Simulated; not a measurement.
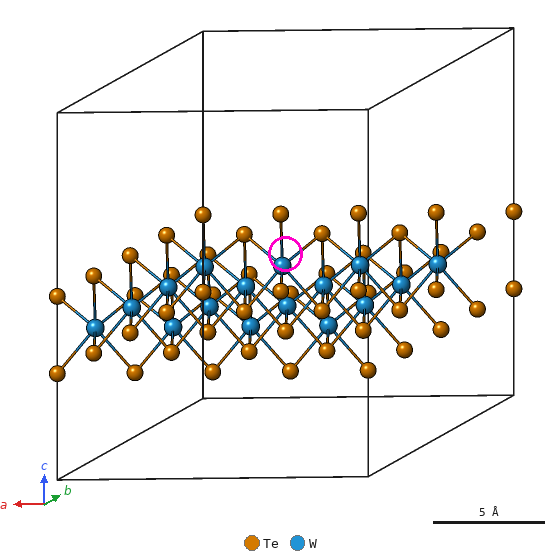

Ball-and-stick representation of a periodic structure, projected from a general direction. The wireframe shows the supercell. The host is Te$_{2}$W, in a cell of 48 sites, and the cell is neutral. A ring marks the defect's site.

> What kind of defect was put in?

A tellurium vacancy. Around the empty site lie three W at about 2.7 Å.

The structure was taken from a structure listed in the Materials Project, repeated into a supercell with a point defect put in. Earlier steps of the study, as a rule a relaxation of our own, may have changed the cell and positions, so they can lie some per cent off the listed ones. It was set up as input for a calculation with the program.

Run time: the PBE+D3(BJ) relaxation behind this was stopped at its time limit after 25 min of wall time on 4 threads of Intel Xeon at 2.7 GHz. Shared machine; development build.
